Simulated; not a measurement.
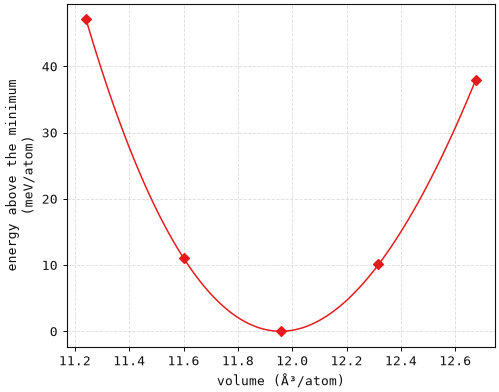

Plotted: energy above the minimum against volume for Mo₂N, space group I4_1/amd (No. 141).

The given structure:
```cif
data_structure
_symmetry_space_group_name_H-M 'P 1'
_symmetry_Int_Tables_number 1
_cell_length_a 4.9767
_cell_length_b 4.9767
_cell_length_c 4.9767
_cell_angle_alpha 129.393
_cell_angle_beta 129.393
_cell_angle_gamma 74.379
_cell_volume 71.75
loop_
_atom_site_label
_atom_site_type_symbol
_atom_site_fract_x
_atom_site_fract_y
_atom_site_fract_z
_atom_site_occupancy
Mo1 Mo 0.26343 0.26343 0.00000 1
Mo2 Mo 0.01343 0.51343 0.50000 1
Mo3 Mo 0.48657 0.98657 0.50000 1
Mo4 Mo 0.73657 0.73657 0.00000 1
N1 N 0.00000 0.00000 0.00000 1
N2 N 0.75000 0.25000 0.50000 1
```

Method: third-order Birch-Murnaghan fit to density functional energies at scaled volumes of the given relaxed cell, shape and atoms relaxed at each volume (as far as symmetry leaves them free); energies count from the fitted minimum; plane waves with PAW datasets, Γ-centred k mesh. Level: r2SCAN, no spin polarisation.

```
       setting     value
   wave cutoff    500 eV
        k mesh  12×12×12
   occupations  Gaussian
smearing width    0.1 eV
```

From this curve and the settings, what does the calculation give for the pressure at the same points?

The pressure falls from 22.32 GPa at volume 11.241 Å³/atom to −16.01 GPa at 12.676 Å³/atom, and changes sign near 11.96 Å³/atom.

```
volume (Å³/atom)  pressure (GPa)
          11.241           22.32
          11.600           10.25
          11.959            0.00
          12.317           -8.68
          12.676          -16.01
```

Wall times with 6 atoms in the input, where recorded: r2SCAN fixed-volume relaxation (4 runs), 2.2 to 2.3 min each; r2SCAN cell relaxation, 4.5 min. They ran on one thread of Intel Xeon Platinum 8488C (Sapphire Rapids). Launch command: `dft run input.yaml --threads 1 --pin off --max-ram 2560MiB --backend cpu --events-out ev --progress --plain --runs-dir out`. This isn't a like-for-like benchmark. The hosts were shared, and the program was a development build.
